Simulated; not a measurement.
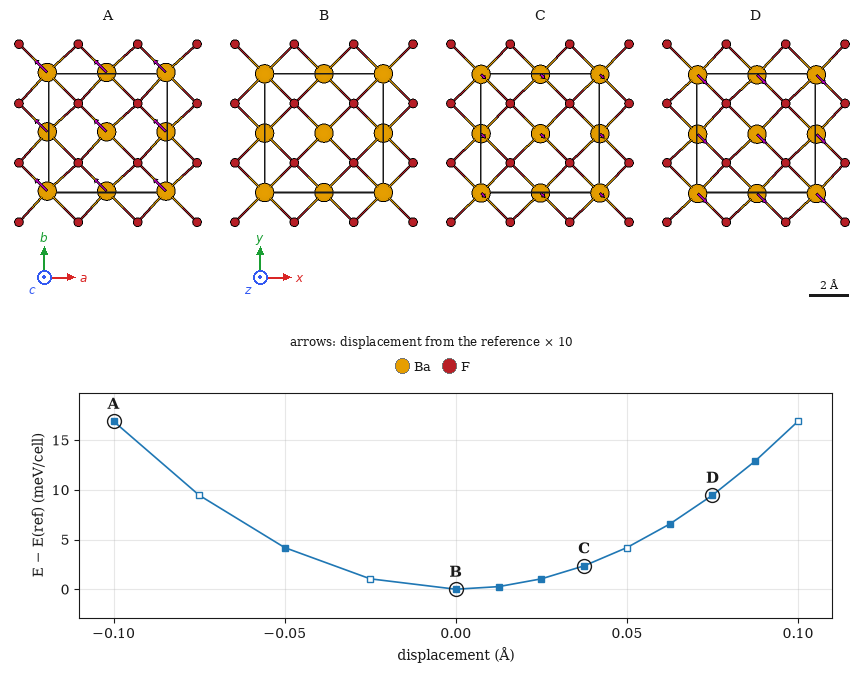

A scan of a crystal of BaF2 (Fm-3m): the whole Ba sublattice is shifted rigidly, along Cartesian [1 -1 0], all else fixed. The lettered frames are marked on the plot. Hollow markers are points alike by symmetry, not computed again. A ball-and-stick model of the conventional cell (4 times the calculation's cell), seen along the c axis. Purple arrows: displacements from the reference. Lengths and directions refer to the drawn axes.

All numbers below come from DFT PBE, scalar-relativistic, plane waves, PAW. (plane-wave cutoff 420 eV; k-point mesh 6 × 6 × 6; occupations gaussian; smearing width 0.05 eV; no spin polarisation). Energies (free energies at the smearing named) are counted from the cell as listed in its source, which wasn't relaxed.

> What does the scan show?

Of the computed points the lowest is at the displacement 0.00 Å, 0.0 meV/cell. At the ends of the scan the energy is 16.9 meV/cell (−0.10 Å) and 16.9 meV/cell (0.10 Å). A fit over the points gives a curvature at zero of about 3.3 eV/Å² per cell. The well is symmetric. At the highest point the shortest interatomic distance is 2.60 Å, against 2.69 Å in the reference. The distortion takes the space group from Fm-3m to Imm2.

The computed points:

| displacement (Å) | E − E(ref) (meV/cell) |
| --- | --- |
| −0.1000 | 16.9 |
| −0.0750 | 9.5 |
| −0.0500 | 4.2 |
| −0.0250 | 1.0 |
| 0.0000 | 0.0 |
| 0.0125 | 0.3 |
| 0.0250 | 1.0 |
| 0.0375 | 2.4 |
| 0.0500 | 4.2 |
| 0.0625 | 6.6 |
| 0.0750 | 9.5 |
| 0.0875 | 12.9 |
| 0.1000 | 16.9 |

Points that are alike by symmetry were computed once.

Timing: 9 of the runs behind this (PBE single point; inputs of 3 atoms) needed 1.3 to 6.7 s of wall time each (median 4.9 s), on one thread of Arm Neoverse V1. Launch command: `dft run input.yaml --threads 1 --pin off --max-ram 2560MiB --backend cpu --events-out ev --progress --plain --runs-dir out`. The hosts were shared, and the program was a development build.
